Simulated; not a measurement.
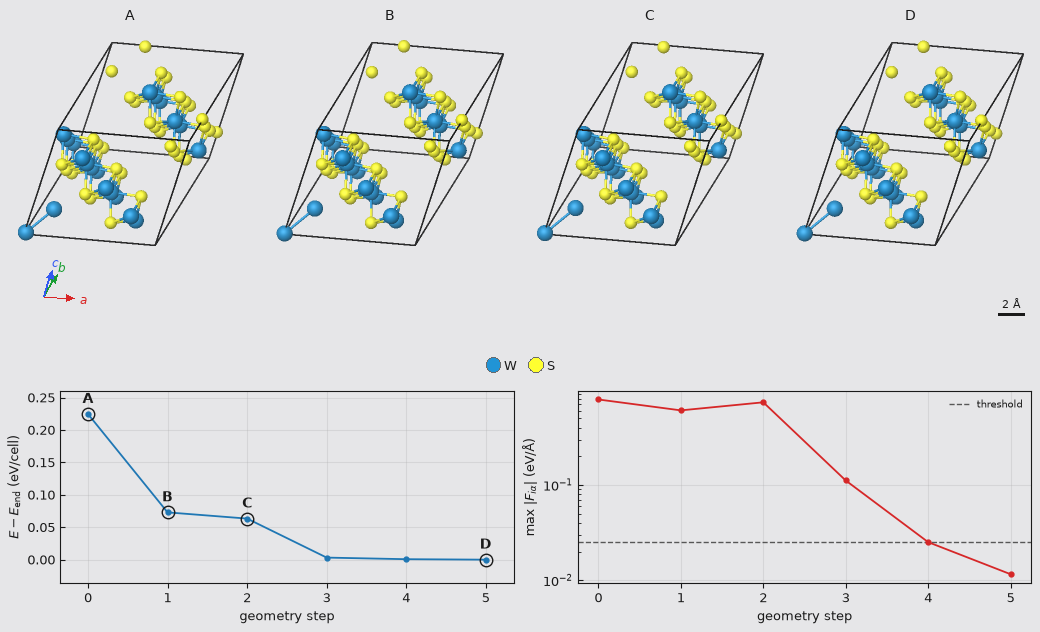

Frames of a relaxation of a defect cell of composition W₁₇S₃₂ (cell charge +1), marked on the history of the run. Style: ball-and-stick. Shown: the cell of the calculation, from a free direction.

Case: W interstitial, charge +1, atoms relaxed at the host's cell.

Level of theory: DFT PBE, scalar-relativistic, plane waves, PAW. (plane-wave cutoff 420 eV; k-point mesh 2 × 2 × 2; occupations gaussian; smearing width 0.01 eV; mesh shifted by (0.5, 0.5, 0.5); collinear spin; atoms relaxed in a fixed cell; force threshold 0.025 eV/Å; at most 45 steps)

**Describe the path.**

The largest moves, 0.14 Å, are those of S atoms. Largest moves by element: S 0.14 Å, W 0.13 Å. The lattice vectors keep their values. Near-neighbour distances that change, for instance: W–W 2.875 → 3.072 Å, S–W 2.561 → 2.489 Å, S–W 2.517 → 2.463 Å, S–W 2.311 → 2.355 Å. Bond angles that change, for instance: S–W–S 92.9° → 86.0°, W–S–W 73.0° → 79.2°, W–S–W 130.2° → 134.0°. After 5 geometry steps the energy has fallen by 0.225 eV per cell of the calculation. The largest force component goes from 0.79 to 0.012 eV/Å. Cost: 4.6 min on 4 threads of AMD EPYC 9R45 96-Core Processor (Zen 5), on a shared host, peak memory 5.3 GiB. From step 0 to 1: a W atom moves most (0.13 Å), energy −0.152 eV per cell of the calculation. From step 1 to 2: S atoms move most (0.07 Å), energy −9.6 meV per cell of the calculation. From step 2 to 5: a W atom moves most (0.08 Å), energy −63.4 meV per cell of the calculation.

Limits of the set-up: the cell is charged, on a uniform background, and energies carry no finite-size correction.
